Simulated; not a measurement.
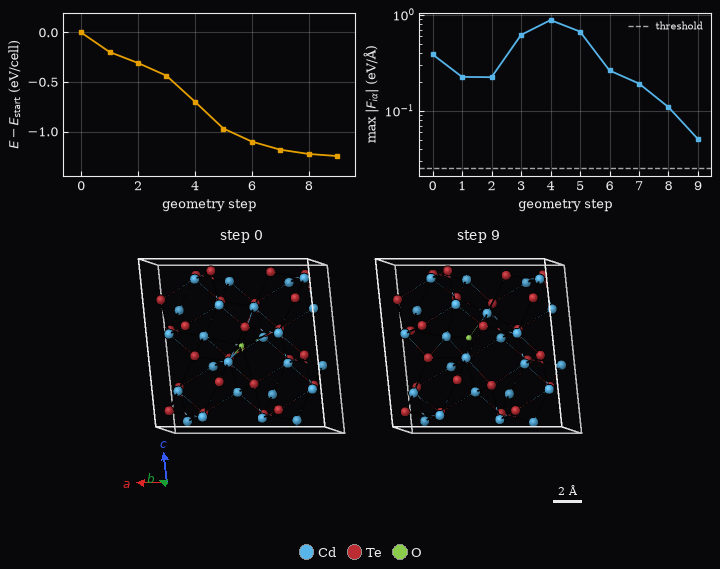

First and last geometry of a relaxation of a defect cell of composition Cd$_{24}$Te$_{24}$O, with the history of the run. A ball-and-stick model of the cell of the calculation (origin shifted), seen from a free direction.

Case: O interstitial, charge +0, atoms relaxed at the host's cell.

Computed with an electronic-structure code, DFT PBE, scalar-relativistic, plane waves, PAW. Set-up: plane-wave cutoff 420 eV; k-point mesh 2 × 2 × 2; occupations gaussian; smearing width 0.01 eV; mesh shifted by (0.5, 0.5, 0.5); no spin polarisation; atoms relaxed in a fixed cell; force threshold 0.025 eV/Å; at most 45 steps.

**Did the run converge, and what did it change?**

The run was cut off at its time limit before it had confirmed the relaxation, so the last structure need not be the relaxed one. After 9 geometry steps the energy has fallen by 1.247 eV per cell of the calculation. Largest force component: 0.39 eV/Å at the start, 0.051 eV/Å at the end. The O atom moves most: 1.08 Å along [1 1 1]. Largest moves by element: O 1.08 Å, Cd 0.52 Å, Te 0.29 Å. The cell doesn't change. Some distances before and after: Cd–O 3.058 → 2.204 Å, O–Te 3.058 → 3.787 Å, Cd–Te 2.866 → 3.109 Å, Cd–Te 2.866 → 2.918 Å. Bond angles that change, for instance: Cd–Te–Cd 109.3° → 81.2°, Te–Cd–Te 109.3° → 123.7°, Te–Cd–Te 109.3° → 96.5°. Cost: 23 min on 4 threads of Intel(R) Xeon(R) Platinum 8488C (Sapphire Rapids), on a shared host, peak memory 7.2 GiB.

```json
{"step": "0", "E − E(0), meV/atom": "0.00", "largest force component, eV/Å": "0.3861"}
{"step": "1", "E − E(0), meV/atom": "-4.03", "largest force component, eV/Å": "0.2248"}
{"step": "2", "E − E(0), meV/atom": "-6.29", "largest force component, eV/Å": "0.2233"}
{"step": "3", "E − E(0), meV/atom": "-8.91", "largest force component, eV/Å": "0.6156"}
{"step": "4", "E − E(0), meV/atom": "-14.25", "largest force component, eV/Å": "0.8789"}
{"step": "5", "E − E(0), meV/atom": "-19.79", "largest force component, eV/Å": "0.6673"}
{"step": "6", "E − E(0), meV/atom": "-22.48", "largest force component, eV/Å": "0.2623"}
{"step": "7", "E − E(0), meV/atom": "-24.15", "largest force component, eV/Å": "0.1917"}
{"step": "8", "E − E(0), meV/atom": "-25.03", "largest force component, eV/Å": "0.1088"}
{"step": "9", "E − E(0), meV/atom": "-25.46", "largest force component, eV/Å": "0.0505"}
```
